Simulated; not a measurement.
Input file:

```
crystal:
  lattice:
    - [0.0, 4.6076, 0.0]
    - [-2.7729250994, 0.0, 6.7570586502]
    - [8.5445, -2.3038, 0.0]
  atoms:
    - { symbol: Ba, position: [0.14204, 0.57734, 0.28408] }
    - { symbol: Ba, position: [0.85796, 0.42266, 0.71592] }
    - { symbol: Ba, position: [0.0, 0.0, 0.0] }
    - { symbol: Cd, position: [0.33048, 0.02867, 0.66096] }
    - { symbol: Cd, position: [0.66952, 0.97133, 0.33904] }
    - { symbol: As, position: [0.20742, 0.19176, 0.41484] }
    - { symbol: As, position: [0.79258, 0.80824, 0.58516] }
    - { symbol: As, position: [0.49436, 0.32537, 0.98872] }
    - { symbol: As, position: [0.50564, 0.67463, 0.01128] }
basis:
  ecutwfc: 420
  fft_grid_basis: typed
kpoints:
  mp_grid: { grid: [8, 6, 8] }
hamiltonian:
  xc: pbe
  pseudopotentials: { kind: paw }
scf:
  occupations: { method: gaussian, width: 0.05 }
output:
  forces: true
  stress: true
  eigenvalues: true
  bader: true
  write_density: true
  volumetric_format: npy
  elf: true
```

Command:

```sh
dft run input.yaml --threads 2 --pin off --max-ram 4096MiB --backend cpu --events-out ev --progress --plain --runs-dir out
```

The picture shows the conventional cell (a = 17.09 Å, b = 4.61 Å, c = 7.30 Å, α = 90.00°, β = 112.31°, γ = 90.00°).

Space group C2/m. No gap opens at this level; semilocal functionals can close small gaps.

These are results of DFT PBE, scalar-relativistic, plane waves, PAW, not measurements.

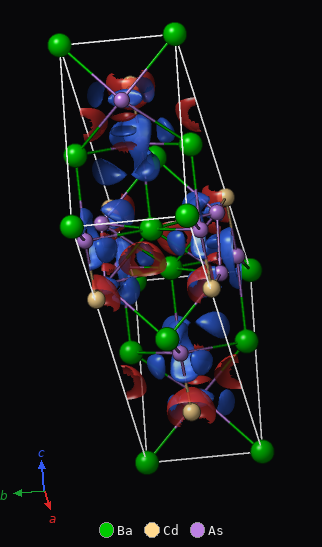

Ba₃Cd₂As₄. Deformation density (self-consistent density less superposed neutral spherical atoms): blue surfaces at +0.04 and red ones at −0.04 e/Å³, in the conventional cell seen at an oblique angle (the regions close to the nuclei are left out). Cores are masked to 1.0 Å (Ba), 0.9 Å (Cd) and 0.8 Å (As).

In a PAW calculation such maps are meaningful between the atoms, not at the nuclei.

**Read the map: where is density gained and where lost?**

As–As (2.48 Å): Δρ is +0.07 e/Å³ at the midpoint.
As–Cd (2.74 Å): Δρ is +0.05 e/Å³ at the midpoint.
As–Ba (3.28 Å): Δρ is +0.02 e/Å³ at the midpoint.
Cd–Cd (3.49 Å): Δρ is about zero at the midpoint.
Over the whole cell, outside the masked cores, the largest gain, 0.07 e/Å³, lies 1.0 Å from an arsenic nucleus, and the largest loss lies at the edge of the masked core of As.
In all about 0.21 e an atom is rearranged against the free atoms.
Bader charges: Ba +1.26, Cd +0.25 and As −1.13 to −1.00 e.

Cost: the run behind this (9 atoms in its input) took 3.3 min (wall time) on 2 threads of Arm Neoverse N1, with a peak memory of 1.6 GiB. The host was shared with other jobs. The program was a development build.
